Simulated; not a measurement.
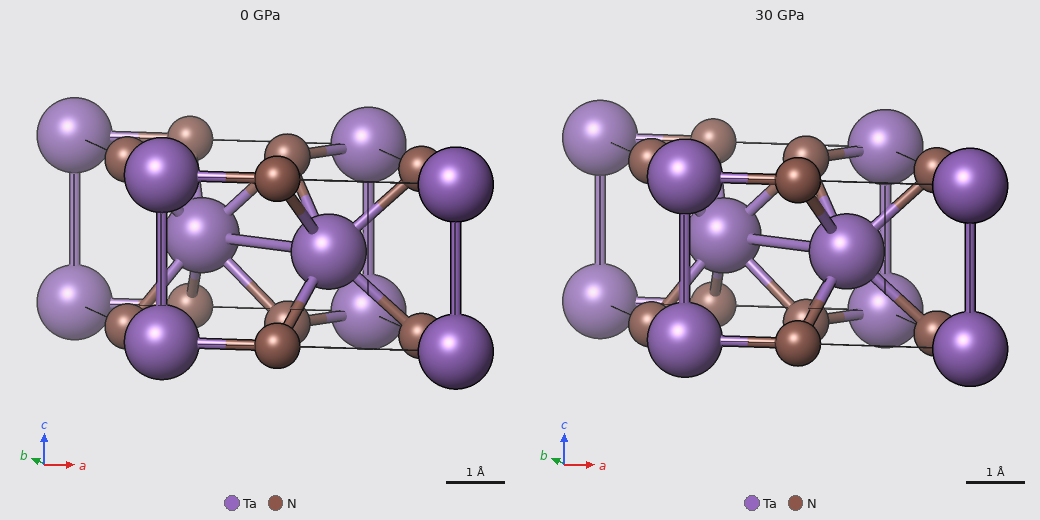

TaN, space group P-62m (No. 189), relaxed (cell and atoms) under a series of hydrostatic pressures; the conventional cell is drawn at the lowest and the highest, to one scale (sticks follow a distance rule). The start was a structure as deposited in the Crystallography Open Database.

Alike in all runs: unnamed code; functional PBE; potentials built-in PAW; cutoff 420 eV; k mesh 6 × 6 × 9 on the run's cell of 6 atoms; occupations fermi-dirac, width 0.05 eV; no spin polarisation; no spin-orbit coupling.

| pressure (GPa) | volume (Å³/atom) | a (Å) | c (Å) |
| --- | --- | --- | --- |
| 0.0 | 11.522 | 5.228 | 2.921 |
| 2.0 | 11.447 | 5.216 | 2.916 |
| 5.0 | 11.341 | 5.198 | 2.908 |
| 10.0 | ? | ? | ? |
| 20.0 | 10.873 | 5.120 | 2.874 |
| 30.0 | 10.610 | 5.075 | 2.854 |

Q: Fit a third-order Birch-Murnaghan equation to the rows given and use it to fill in the volume that is left out.

A: The fit gives V0 = 11.52 Å³/atom, B0 = 305 GPa and B0′ = 4.2, which puts the volume at 10.0 GPa at 11.17 Å³/atom. The run gave volume 11.175 Å³/atom; a 5.171 Å; c 2.896 Å.

Q: Which axis yields most up to 30 GPa?

A: The a axis: a −2.9 %, c −2.3 %, against −7.9 % in volume.

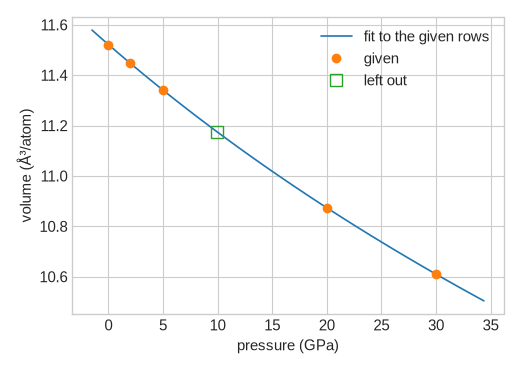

Volume against pressure, with the fit. The structure was kept in its own symmetry, so a change to another phase within this range wouldn't be seen.

Caveat: the plane-wave basis is chosen anew once the cell has moved, so the energies of steps on either side of that aren't comparable.

Time and hardware: 6 timed runs behind this (PBE cell relaxation; inputs of 6 atoms) needed 19 to 38 s of wall time each (median 31 s), on 2 threads of Arm Neoverse V1. Launch command: `dft run input.yaml --threads 2 --pin off --max-ram 5632MiB --backend cpu --events-out ev --progress --plain --runs-dir out`. The hosts were shared with other jobs. The program was a development build.
